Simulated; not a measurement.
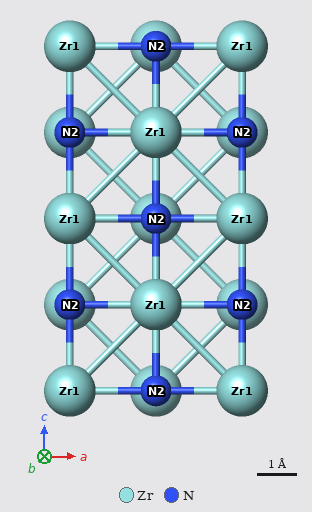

Starting structure of solid ZrN (set up in Fm-3m). Style: ball-and-stick. Shown: the conventional cell (4 times the calculation's cell), repeated 1 × 1 × 2 with one cell outlined, along the b axis. Lengths and directions refer to the drawn axes.

Case: relaxed at 11 GPa.

Level of theory: DFT LDA, scalar-relativistic, plane waves, PAW.

Input
```yaml
crystal:
  lattice:
    - [0.0, 2.2498844464, 2.2498844464]
    - [2.2498844464, 0.0, 2.2498844464]
    - [2.2498844464, 2.2498844464, 0.0]
  atoms:
    - { symbol: Zr, position: [0.0, 0.0, 0.0] }
    - { symbol: "N", position: [0.5, 0.5, 0.5] }
basis:
  ecutwfc: 420
kpoints:
  mp_grid: { grid: [16, 16, 16] }
hamiltonian:
  xc: lda
scf:
  occupations: { method: fermi_dirac, width: 0.15 }
output:
  forces: true
  stress: true
  eigenvalues: true
relax:
  adjacent_minimum: "off"
  f_tol: 0.001
  max_steps: 60
  cell: { stress_tol: 0.02, p_target: 11.0 }
```

Run as
```bash
dft run input.yaml --threads 1 --pin off --max-ram 3072MiB --backend cpu --events-out ev --progress --plain --runs-dir out
```

**What does the optimiser find from here?**

The energy rises by 21.1 meV per cell of the calculation in 4 accepted moves (6 points after the start). With the target pressure of 11 GPa, the enthalpy E + pV changes by −8.2 meV per cell of the calculation. All forces vanish by symmetry, so only the cell relaxes. The pressure goes from 5.00 to 11.00 GPa. The SCF was repeated twice at an unchanged geometry on a basis and grid sized afresh for the cell, which shifted the energy by 1.2 meV per cell of the calculation at most. No atom moves by more than 0.005 Å relative to the cell. Cell: a = b = c 4.500 → 4.471 Å (−0.6 %). Volume −1.9 %. Among the contacts that change: Zr1–Zr1 3.182 → 3.162 Å, Zr1–N2 2.250 → 2.236 Å. The space group stays Fm-3m (No. 225). Cost: 21 s on 1 thread of Intel(R) Xeon(R) Platinum 8259CL CPU @ 2.50GHz (Skylake/Cascade Lake) (shared host), peak memory 0.41 GiB.
